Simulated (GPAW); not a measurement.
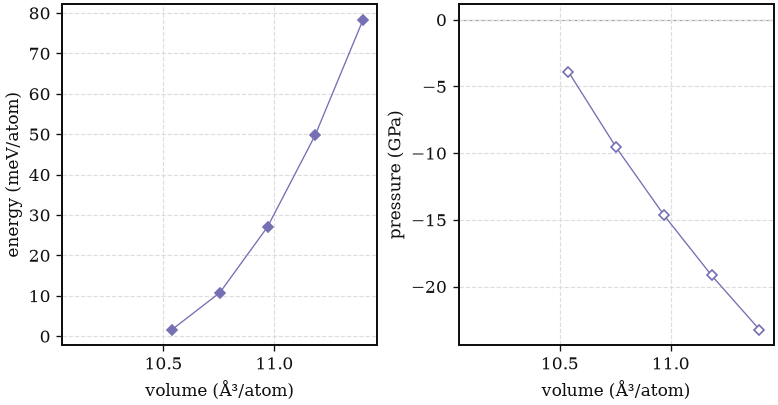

The picture above shows the energy and pressure against volume for Mn, space group P6_3/mmc (No. 194).

Cell as given: a = 2.484 Å, b = 2.484 Å, c = 4.026 Å, α = 90.00°, β = 90.00°, γ = 120.00°; 2 atoms.

Method: PAW DFT in plane waves, on a grid or in atomic orbitals, collinear spins; energies at scaled volumes of the given cell, shape and fractions fixed, counted from the fit's minimum, third-order Birch-Murnaghan fit (GPAW 26.7.0). Level: PBEsol, collinear spin.

- k mesh: 12×12×7
- occupations: Fermi–Dirac
- smearing width: 0.05 eV
- potentials: PAW data sets made by gpaw setup for the functional
- wave cutoff: 600 eV
- program settings: basis pw

The points at volume 10.11 Å³/atom and 10.32 Å³/atom are left out of the plot. What values does the calculation give there?

```json
{"volume (Å³/atom)": "10.11", "energy (meV/atom)": "8.53", "pressure (GPa)": "9.50"}
{"volume (Å³/atom)": "10.32", "energy (meV/atom)": "0.60", "pressure (GPa)": "2.43"}
```

Caveats: the atomic fractions, and in a volume scan the shape, are frozen while scaling, which makes layered, chain and framework solids too stiff.

The PBEsol equation of state behind this (2 atoms in its input) took 3.1 min (wall time) on 4 MPI ranks of Arm Neoverse V2. The host was shared with other jobs.
